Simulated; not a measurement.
## Run report: MoSi₂, geometry relaxation

- system: MoSi₂ (I4/mmm, 3 atoms in the cell)
- method: DFT PBE, scalar-relativistic, plane waves, PAW, no spin polarisation

The structure derives from an entry of the Crystallography Open Database. It belongs to a series of runs on one base structure; here: volume × 0.97, shape and atoms relaxed.

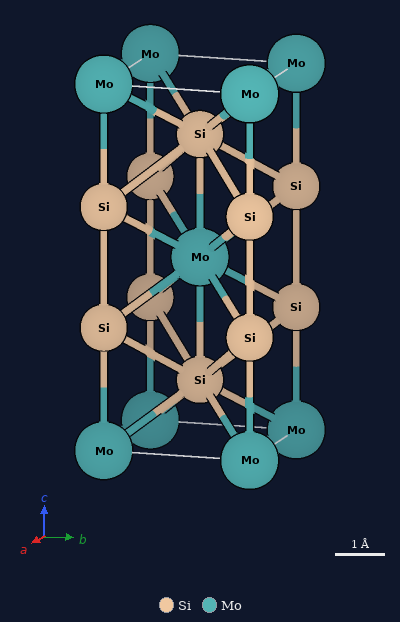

The starting structure (ball-and-stick view of the cell 2 times as large as that of the calculation, set on its symmetry axes, seen slightly off an axis).

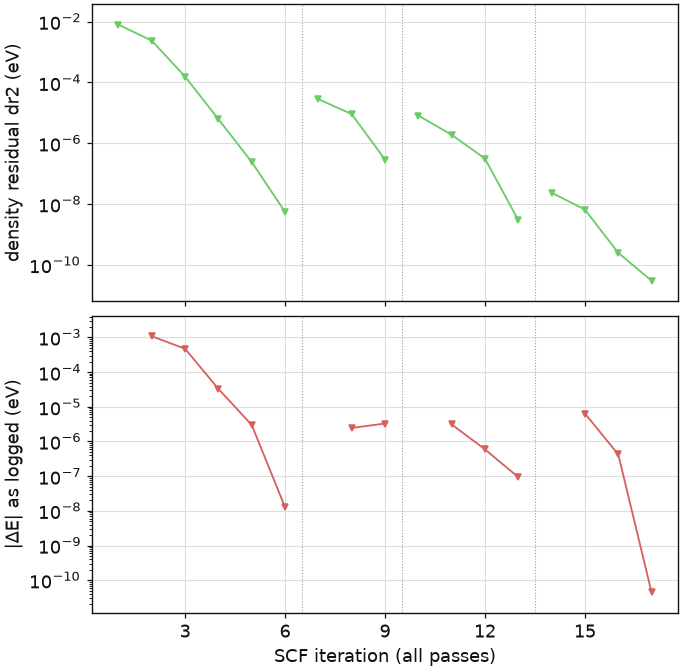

Convergence of the self-consistent field: density residual dr2 and size of the energy change against the SCF iteration. The dotted lines part the SCF passes of the relaxation: geometry steps, rejected trials and re-solves on a re-selected basis. The passes take 6, 3, 4 and 4 iterations.

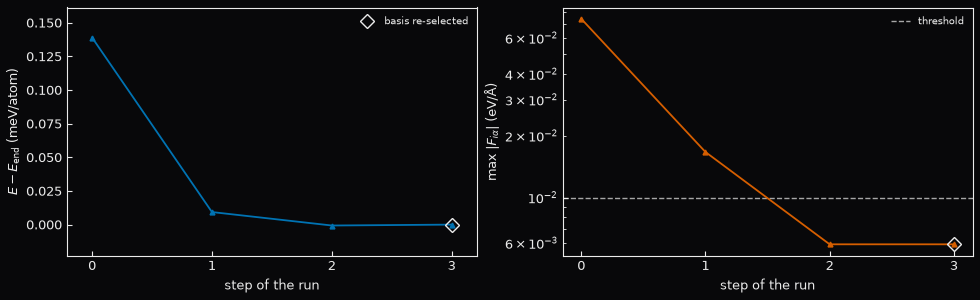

Progress of the relaxation, step by step (the first geometry is step 0 here and step 1 in the log). After 2 geometry steps the energy has fallen by 0.1 meV per atom. Largest force component: 0.074 eV/Å at the start, 0.0059 eV/Å at the end. Pressure: 6.77 GPa at the start and 6.66 GPa at the end. The atoms keep their places relative to the cell (all moves are under 0.005 Å). Among the contacts that change: Si1–Si2 2.570 → 2.581 Å. The space group stays I4/mmm (No. 139). A last SCF at the same geometry on a re-selected plane-wave basis shifts the energy by +0.0 meV per atom. (Atoms are counted from 1 in the order of the input.)

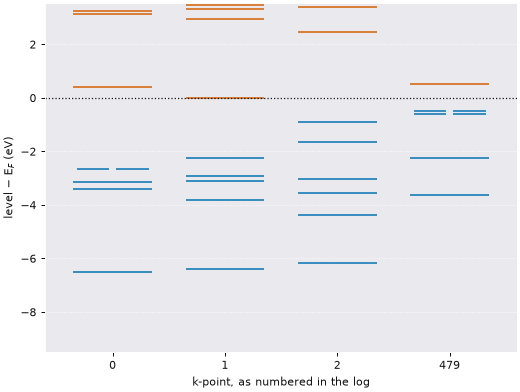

Kohn–Sham levels near the Fermi level (dotted) at the few k-points that the log prints; levels within 0.02 eV of each other stand side by side. The system is metallic on the full mesh.

The input that produced these results follows, with the program's output.

## Input
```yaml
crystal:
  lattice:
    - [-1.5921758687, 1.5921758687, 3.8967445581]
    - [1.5921758687, -1.5921758687, 3.8967445581]
    - [1.5921758687, 1.5921758687, -3.8967445581]
  atoms:
    - { symbol: Si, position: [0.3350991393, 0.3350991393, 0.0] }
    - { symbol: Si, position: [0.6649008607, 0.6649008607, 0.0] }
    - { symbol: Mo, position: [0.0, 0.0, 0.0] }
basis:
  ecutwfc: 420
kpoints:
  mp_grid: { grid: [18, 18, 18] }
hamiltonian:
  xc: pbe
scf:
  occupations: { method: gaussian, width: 0.1 }
output:
  forces: true
  stress: true
  eigenvalues: true
relax:
  adjacent_minimum: "off"
  f_tol: 0.01
  max_steps: 30
  cell: { stress_tol: 0.1, fix: [volume] }
```

Command:
```bash
dft run input.yaml --threads 1 --pin off --max-ram 2560MiB --backend cpu --events-out ev --progress --plain --runs-dir out
```

## Log
```
Engine: dft, x86_64-unknown-linux-gnu
Pseudopotentials: kind: paw
Pseudopotential: Si, paw, valence charge 4, recommended cutoff 420 eV (normal), Si.paw
Pseudopotential: Mo, paw, valence charge 14, recommended cutoff 420 eV (normal), Mo.paw
Functional definition: PBE
  parameter kappa = 0.804
  parameter beta = 0.06672455060314922
  exchange = pbe_x(kappa = kappa, mu = beta*pi^2/3)
  correlation = pbe_c(beta = beta)
Crystal: 3 atoms, lattice volume = 39.513 Å³
Basis set: ecut = 420 eV, 769 PW (Γ), exchange–correlation on 64×64×64 points (8 copies of the dense FFT grid, shifted against one another)
Bands: 15, of which v1, the nominal top of the filled ones, is band 11 counted from 1 (10 counted from 0)
Symmetry: 16 space group operations
Space group: I4/mmm (ITA 139), of the structure as read, at distance tolerance 3.4e-5 Å
k-points: 480 of 5832
Non-local potential: Si, projectors of the file, l = 0: 2, l = 1: 2, l = 2: 2
Non-local potential: Mo, projectors of the file, l = 0: 3, l = 1: 2, l = 2: 2, l = 3: 1
PAW form: soft (Blöchl's): semilocal exchange-correlation on the pseudo side does not see the compensation charge
PAW one-centre angular grid: Si, 110 points (default); XC on 64 Gauss nodes
PAW one-centre angular grid: Mo, 590 points (default); XC on 64 Gauss nodes
Initial density: superposition of atomic densities (neutral atoms: chi_scale 0, normalization atom), corrected by the library's trained network
Initial wavefunctions: pseudopotential atomic-orbital guess
Functional: x = pbe(κ = 0.804, μ = 0.2195149727645171), c = pbe(β = 0.06672455060314922)
SCF iter   1: F=—  HF=-6229.102479 eV  |F-HF|=—  |Δ(HF+E_count)|=         —  Δρ=4.64e-3  dr2=7.98e-3  ethr=1.77e-3  ⟨swp⟩=5.1  Hψ=40835  notcnv=0
preconditioner: auto → Kerker (q_TF=auto, 2.475 Å⁻¹)  [metal: Δε(μ)=0.090 eV  Ē_g=7.854 eV  σ=0.100 eV  W_gap=0.42  n_scr=10 (ndim 8)  ℏωp=22.1 eV  f_vac=0.000  D(μ)=0.22/eV (n_scr^D=0)]
SCF iter   2: F=—  HF=-6229.101396 eV  |F-HF|=—  |Δ(HF+E_count)|=   1.08e-3  Δρ=2.51e-3  dr2=2.36e-3  ethr=3.63e-5  ⟨swp⟩=1.1  Hψ=11133  notcnv=0
SCF iter   3: F=—  HF=-6229.100925 eV  |F-HF|=—  |Δ(HF+E_count)|=   4.71e-4  Δρ=4.58e-4  dr2=1.56e-4  ethr=1.07e-5  ⟨swp⟩=2.6  Hψ=12149  notcnv=0
SCF iter   4: F=—  HF=-6229.100892 eV  |F-HF|=—  |Δ(HF+E_count)|=   3.28e-5  Δρ=1.43e-4  dr2=6.20e-6  ethr=7.09e-7  ⟨swp⟩=2.3  Hψ=9452  notcnv=0
SCF iter   5: F=—  HF=-6229.100895 eV  |F-HF|=—  |Δ(HF+E_count)|=   2.99e-6  Δρ=2.47e-5  dr2=2.43e-7  ethr=2.82e-8  ⟨swp⟩=2.1  Hψ=10180  notcnv=0
SCF iter   6: F=-6229.100895 eV  HF=-6229.100895 eV  |F-HF|=1.64e-9  |Δ(HF+E_count)|=   1.27e-8  Δρ=4.25e-6  dr2=5.53e-9  ethr=4.55e-10  ⟨swp⟩=4.9  Hψ=29983  notcnv=0
SCF 1 converged in 6 iterations: F = -6229.100895 eV  dr2 = 5.53e-9
  greatest PAW one-centre occupation: 0.998 electrons in one spin orbital (limit 2), on the Mo atom at site 2 (counted from 0), in its partial waves of l = 0
relax step   1: F+E_penalty+E_count = -6229.10089522 eV  Δ(F+E_penalty+E_count) = +0.000e0 eV  max|allowed force component| = 7.439e-2 eV/Å  Δτ_max = 0.0000 Å  P = +6.772 GPa  Ω = 39.513 Å³  fix = [volume]  reactions: volume +6.772 GPa  (6 SCF iters, dr2 threshold 1.00e-7 eV, accepted)
Initial density: handed on by an earlier stage of this run
Initial wavefunctions: those handed on with the density
iter 1 solved again at ethr=7.77e-8 eV; its pass at ethr=3.10e-3 eV (dr2=1.71e-5 eV) is discarded
SCF iter   1: F=—  HF=-6229.101290 eV  |F-HF|=—  |Δ(HF+E_count)|=         —  Δρ=3.37e-4  dr2=2.83e-5  ethr=7.77e-8  ⟨swp⟩=2.6  Hψ=43620  notcnv=0
preconditioner: auto → Kerker (q_TF=auto, 2.475 Å⁻¹)  [metal: Δε(μ)=0.071 eV  Ē_g=7.847 eV  σ=0.100 eV  W_gap=0.35  n_scr=10 (ndim 8)  ℏωp=22.1 eV  f_vac=0.000  D(μ)=0.23/eV (n_scr^D=0)]
SCF iter   2: F=—  HF=-6229.101287 eV  |F-HF|=—  |Δ(HF+E_count)|=   2.45e-6  Δρ=1.82e-4  dr2=9.12e-6  ethr=7.77e-8  ⟨swp⟩=1.3  Hψ=8615  notcnv=0
SCF iter   3: F=-6229.101284 eV  HF=-6229.101284 eV  |F-HF|=1.67e-7  |Δ(HF+E_count)|=   3.29e-6  Δρ=2.58e-5  dr2=2.92e-7  ethr=1.36e-9  ⟨swp⟩=3.0  Hψ=30244  notcnv=0
SCF 2 converged in 3 iterations: F = -6229.101284 eV  dr2 = 2.92e-7
relax step   2: F+E_penalty+E_count = -6229.10128394 eV  Δ(F+E_penalty+E_count) = -3.887e-4 eV  max|allowed force component| = 1.668e-2 eV/Å  Δτ_max = 0.0028 Å  P = +6.662 GPa  Ω = 39.513 Å³  energy of the carried Pulay correction = -1.659e-18 eV  fix = [volume]  reactions: volume +6.662 GPa  (3 SCF iters, dr2 threshold 3.00e-7 eV, accepted)
iter 1 solved again at ethr=3.04e-8 eV; its pass at ethr=3.10e-3 eV (dr2=6.70e-6 eV) is discarded
SCF iter   1: F=—  HF=-6229.101311 eV  |F-HF|=—  |Δ(HF+E_count)|=         —  Δρ=9.69e-5  dr2=8.19e-6  ethr=3.04e-8  ⟨swp⟩=2.0  Hψ=43009  notcnv=0
preconditioner: auto → Kerker (q_TF=auto, 2.475 Å⁻¹)  [metal: Δε(μ)=0.076 eV  Ē_g=7.847 eV  σ=0.100 eV  W_gap=0.36  n_scr=10 (ndim 8)  ℏωp=22.1 eV  f_vac=0.000  D(μ)=0.23/eV (n_scr^D=0)]
SCF iter   2: F=—  HF=-6229.101314 eV  |F-HF|=—  |Δ(HF+E_count)|=   3.10e-6  Δρ=4.74e-5  dr2=1.90e-6  ethr=3.04e-8  ⟨swp⟩=2.1  Hψ=9016  notcnv=0
SCF iter   3: F=—  HF=-6229.101314 eV  |F-HF|=—  |Δ(HF+E_count)|=   5.92e-7  Δρ=1.69e-5  dr2=3.13e-7  ethr=8.62e-9  ⟨swp⟩=2.3  Hψ=10326  notcnv=0
SCF iter   4: F=-6229.101314 eV  HF=-6229.101314 eV  |F-HF|=1.15e-9  |Δ(HF+E_count)|=   9.33e-8  Δρ=3.52e-6  dr2=2.98e-9  ethr=4.54e-10  ⟨swp⟩=4.1  Hψ=23067  notcnv=0
SCF 3 converged in 4 iterations: F = -6229.101314 eV  dr2 = 2.98e-9
relax step   3: F+E_penalty+E_count = -6229.10131364 eV  Δ(F+E_penalty+E_count) = -2.970e-5 eV  max|allowed force component| = 5.916e-3 eV/Å  Δτ_max = 0.0005 Å  P = +6.661 GPa  Ω = 39.513 Å³  energy of the carried Pulay correction = -4.976e-18 eV  fix = [volume]  reactions: volume +6.661 GPa  (4 SCF iters, dr2 threshold 9.98e-8 eV, accepted)
Initial wavefunctions: pseudopotential atomic-orbital guess (no wavefunctions were taken with the density)
iter 1 solved again at ethr=2.53e-8 eV; its pass at ethr=3.10e-3 eV (dr2=5.56e-6 eV) is discarded
SCF iter   1: F=—  HF=-6229.101306 eV  |F-HF|=—  |Δ(HF+E_count)|=         —  Δρ=5.11e-5  dr2=2.37e-8  ethr=2.53e-8  ⟨swp⟩=3.2  Hψ=62290  notcnv=0
preconditioner: auto → Kerker (q_TF=auto, 2.475 Å⁻¹)  [metal: Δε(μ)=0.074 eV  Ē_g=7.847 eV  σ=0.100 eV  W_gap=0.36  n_scr=10 (ndim 8)  ℏωp=22.1 eV  f_vac=0.000  D(μ)=0.23/eV (n_scr^D=0)]
SCF iter   2: F=—  HF=-6229.101312 eV  |F-HF|=—  |Δ(HF+E_count)|=   6.40e-6  Δρ=2.59e-5  dr2=6.62e-9  ethr=1.08e-10  ⟨swp⟩=2.1  Hψ=9826  notcnv=0
SCF iter   3: F=—  HF=-6229.101312 eV  |F-HF|=—  |Δ(HF+E_count)|=   4.23e-7  Δρ=6.29e-7  dr2=2.51e-10  ethr=3.01e-11  ⟨swp⟩=1.0  Hψ=7200  notcnv=0
SCF iter   4: F=-6229.101312 eV  HF=-6229.101312 eV  |F-HF|=1.18e-11  |Δ(HF+E_count)|=  4.46e-11  Δρ=3.22e-7  dr2=3.03e-11  ethr=1.00e-12  ⟨swp⟩=4.1  Hψ=23643  notcnv=0
SCF 4 converged in 4 iterations: F = -6229.101312 eV  dr2 = 3.03e-11
relax step   4: F+E_penalty+E_count = -6229.10131236 eV  Δ(F+E_penalty+E_count) = +1.281e-6 eV  max|allowed force component| = 5.916e-3 eV/Å  Δτ_max = 0.0000 Å  P = +6.661 GPa  Ω = 39.513 Å³  fix = [volume]  reactions: volume +6.661 GPa  stress off target by 4.93e-2 GPa on what of the cell is left free  SCF on the basis re-selected at this cell (its energy is not comparable with the rows above)  (4 SCF iters)
basis re-selected at this cell: Δ(F+E_penalty+E_count) = +1.281e-6 eV, ΔP = -0.000 GPa vs the last step (what re-selecting the basis moved, of the pressure what is left beyond the Pulay correction that the steps carried, after the strain that the cell walked since its last selection, with what the two solves' SCF thresholds leave and, on support functions, any second-order correction that the steps lacked; it is no measure of the basis error at this ecutwfc). This SCF's stress stands 4.93e-2 GPa from its target on what of the cell is left free (relax.cell.stress_tol is 1.00e-1 GPa) and its largest allowed force component is 5.92e-3 eV/Å (relax.f_tol is 1.00e-2 eV/Å): within both
SCF converged after 4 iterations
Free energy (F): -6229.101312 eV
Harris-Foulkes:  -6229.101312 eV  (|F-HF|=1.18e-11)
Internal energy: -6229.100163 eV  (E = F + TS)
E sigma→0 (E₀):  -6229.100738 eV
Entropy (-TS):   -0.001149 eV (-0.383 meV/atom)
Fermi energy:    16.320245 eV
--- Per-component energies (eV) ---
  E_band       = -39.811741
  E_kinetic    = 533.102345
  E_local      = -1136.851470  (includes V_loc(G=0)·N_el)
  E_nonlocal   = 192.983991
  E_hartree    = 424.925267
  E_xc         = -299.171086
  E_vxc        = -329.750981  (∫ρ·V_xc dr)
  E_paw        = -4226.959621  (= ΣΔE_a)
  E_vpaw       = -149.146220  (= ΣTr[D̂ρ^β])
  E_aug_tail   = 0.000041  (compensation charges beyond the density's cutoff)
  E_ewald      = -1717.129630
  E_smearing   = -0.001149  (= −TS)
  E_closure    = 0.000000  (closes the sum)
  Σ components = -6229.101312   (vs F -6229.101312, Δ=0.00e0)
--- Forces (eV/Å), atoms counted from 1 ---
  atom   1  Si     0.00000000     0.00000000    -0.00591560
  atom   2  Si    -0.00000000     0.00000000     0.00591560
  atom   3  Mo     0.00000000     0.00000000     0.00000000
  max |Σ_I F_I| component: 9.71e-17 eV/Å
--- Stress (GPa, compression-positive) ---
        6.685914       0.000000       0.000000
        0.000000       6.685914      -0.000000
       -0.000000       0.000000       6.611903
  P = ⅓ Tr σ = 6.6612 GPa (66.612 kbar)
--- Band table (eV; the first three rows and the last of 480) ---
  k-point 0: bands = ["-44.3800", "-18.5457", "-18.4531", "-18.4531", "2.7500", "9.8251", "12.9100", "13.1876", "13.6484", "13.6484", "16.7053", "19.4380", "19.5776", "19.9171", "19.9171"]
  k-point 1: bands = ["-44.3788", "-18.5441", "-18.4614", "-18.4602", "2.8476", "9.9130", "12.5051", "13.2161", "13.3923", "14.0871", "16.3281", "19.2456", "19.6504", "19.7807", "19.9658"]
  k-point 2: bands = ["-44.3753", "-18.5393", "-18.4848", "-18.4803", "3.1356", "10.1586", "11.9590", "12.7763", "13.3048", "14.6674", "15.4298", "18.7795", "19.7127", "19.9820", "20.0817"]
  k-point 479: bands = ["-44.3793", "-18.5723", "-18.4550", "-18.4550", "4.6614", "6.1328", "12.6989", "14.0642", "15.7229", "15.7229", "15.8418", "15.8418", "16.8438", "21.0907", "21.6649"]
--- Relaxed structure (3 steps of the walk, 3 accepted, 1 SCFs on fresh bases) ---
  F+E_penalty+E_count = -6229.10131236 eV   max|allowed force component| = 5.916e-3 eV/Å   (the final SCF, on the basis selected at the relaxed cell)
  cell:  # Å, volume = 39.5134 Å³
    - [-1.590961357504917, 1.590961357504917, 3.9026962379114676]
    - [1.590961357504917, -1.590961357504917, 3.9026962379114676]
    - [1.590961357504917, 1.590961357504917, -3.9026962379114676]
  atoms:
    - { symbol: Si, position: [0.3346757250111057, 0.3346757250111057, 9.374882344342248e-36] }
    - { symbol: Si, position: [0.6653242749888945, 0.6653242749888945, 9.945676751738958e-36] }
    - { symbol: Mo, position: [4.6372134325639354e-21, 4.637213432563912e-21, -2.3310411682263395e-35] }
```

## Trajectory as extended XYZ (Å, eV, eV/Å), 4 frames, from step=1 to step=4
```
3
Lattice="-1.5922 1.5922 3.8967 1.5922 -1.5922 3.8967 1.5922 1.5922 -3.8967" Properties=species:S:1:pos:R:3:forces:R:3 step=1 energy=-6229.10089 pressure_GPa=6.77
Si    0.0000    0.0000    2.6116    0.0000   0.0000  -0.0744
Si    0.0000    0.0000    5.1819    0.0000   0.0000   0.0744
Mo    0.0000    0.0000    0.0000    0.0000   0.0000   0.0000
3
Lattice="-1.5907 1.5907 3.9042 1.5907 -1.5907 3.9042 1.5907 1.5907 -3.9042" Properties=species:S:1:pos:R:3:forces:R:3 step=2 energy=-6229.10128 pressure_GPa=6.66
Si    0.0000    0.0000    2.6138    0.0000   0.0000  -0.0167
Si    0.0000    0.0000    5.1945    0.0000   0.0000   0.0167
Mo    0.0000    0.0000    0.0000    0.0000   0.0000   0.0000
3
Lattice="-1.5910 1.5910 3.9027 1.5910 -1.5910 3.9027 1.5910 1.5910 -3.9027" Properties=species:S:1:pos:R:3:forces:R:3 step=3 energy=-6229.10131 pressure_GPa=6.66
Si    0.0000    0.0000    2.6123    0.0000   0.0000  -0.0059
Si    0.0000    0.0000    5.1931    0.0000   0.0000   0.0059
Mo    0.0000    0.0000    0.0000    0.0000   0.0000   0.0000
3
Lattice="-1.5910 1.5910 3.9027 1.5910 -1.5910 3.9027 1.5910 1.5910 -3.9027" Properties=species:S:1:pos:R:3:forces:R:3 step=4 energy=-6229.10131 pressure_GPa=6.66
Si    0.0000    0.0000    2.6123    0.0000   0.0000  -0.0059
Si    0.0000    0.0000    5.1931    0.0000   0.0000   0.0059
Mo    0.0000    0.0000    0.0000    0.0000   0.0000   0.0000
```

## Results in brief

| quantity | value |
| --- | --- |
| outcome | converged |
| space group (tolerance 0.01 Å) | I4/mmm (139) |
| electrons treated | 22 |
| free energy | −6229.1013 eV |
| Fermi energy | 16.320 eV |
| gap on the k-point mesh | none (metallic) |
| pressure | 6.66 GPa |
| final volume | 39.51 Å³ |
| largest force (length of the vector) at the end | 0.006 eV/Å |
| final cell | a = 4.505 Å, b = 4.505 Å, c = 4.505 Å, α = 138.64°, β = 138.64°, γ = 59.93° |
| hardware | 1 thread of Intel Xeon @ 2.50GHz (Skylake/Cascade Lake), 32 GiB of memory available, shared host |
| wall time | 67 s |
| peak memory | 0.62 GiB |

The cell is under a pressure of 6.7 GPa at this level, so it is not at its volume of zero pressure.
